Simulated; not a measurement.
# SrTiO$_{3}$: what the fields show

The calculation's input:

```
crystal:
  lattice:
    - [3.905, 0.03905, 0.03905]
    - [0.03905, 3.905, 0.03905]
    - [0.03905, 0.03905, 3.905]
  atoms:
    - { symbol: Sr, position: [0.0, 0.0, 0.0] }
    - { symbol: Ti, position: [0.5, 0.5, 0.5] }
    - { symbol: O, position: [0.0, 0.5, 0.5] }
    - { symbol: O, position: [0.5, 0.0, 0.5] }
    - { symbol: O, position: [0.5, 0.5, 0.0] }
kpoints:
  mp_grid: { grid: [7, 7, 7] }
scf:
  occupations: { method: fermi_dirac, width: 0.05 }
hamiltonian:
  xc: pbe
  pseudopotentials: { kind: paw }
output:
  forces: true
  stress: true
  eigenvalues: true
  efg: { contact_densities: true }
  write_density: true
  write_potential: true
  elf: true
  volumetric_format: npy
```

Run with:

```sh
dft run input.yaml --threads 2 --pin off --max-ram 6144MiB --backend cpu --events-out ev --progress --plain --runs-dir out
```

Below, planes, directions and counts refer to the conventional cell (a = 5.47 Å, b = 5.47 Å, c = 6.90 Å, α = 90.00°, β = 90.00°, γ = 120.00°).

Space group R-3m; changed on purpose from its base cell (equal xy, yz and zx shear strains of +2 %, PAW files); computed pressure about 4 GPa in this cell; computed without spin polarisation.

All numbers below come from DFT, PBE, PAW with the program's default frozen-core files, scalar-relativistic.

In a PAW calculation such maps are meaningful between the atoms, not at the nuclei.

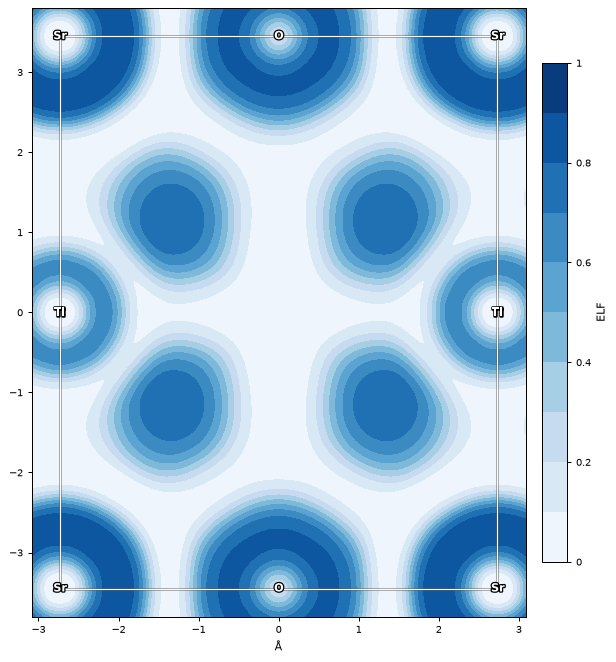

Figure 1. Electron localisation function on the (100) plane of the conventional cell.

Question: Describe what can be read from this map.

Answer: The section cuts through Sr, Ti and O sites. Atoms just off the plane (O, 0.8 Å away) can leave unmarked features too. Sr–O (2.73 Å): the ELF is about 0.05 at the midpoint; a closed-shell, largely ionic contact. The features right at Sr and Ti lie inside the PAW spheres, where the map follows smoothed inner orbitals and isn't to be read closely.

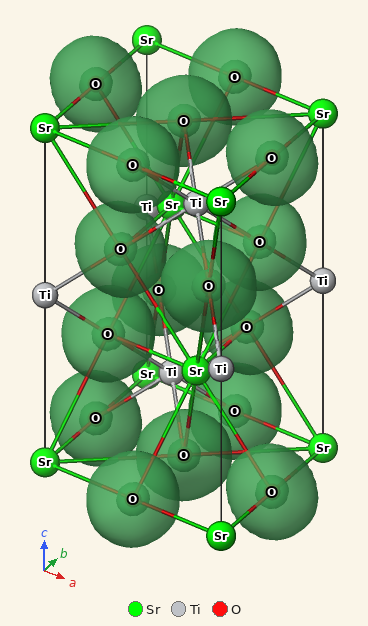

Figure 2. Isosurface of the ELF at 0.65 (green), seen slightly off an axis. Only the valence region is drawn (cores and ρ < 0.01 e/Å³ removed). Sticks mark near contacts.

Question: What do the ELF domains correspond to?

Answer: At this value the surface marks out nine regions wrapped around O (the valence shell of each), counted in one cell of 15 atoms. Any copies at cell faces, edges or corners count once.


Ti–O (1.95 Å): the ELF peaks at about 0.85 in the valence shell of O, 0.6 Å from its nucleus, and is about 0.20 at the midpoint (no shared electron pair shows on this line).

Question: Does the calculation give a band gap?

Answer: It is gapped, with a Kohn–Sham gap of 1.9 eV at the computed k-points (the band edges may lie off the mesh, which would make the gap smaller).

Time and hardware: the run behind this (5 atoms in its input) needed 3.8 s (wall time) on 2 threads of Arm Neoverse V1, with a peak memory of 0.42 GiB. The host was shared with other jobs. The program was a development build.
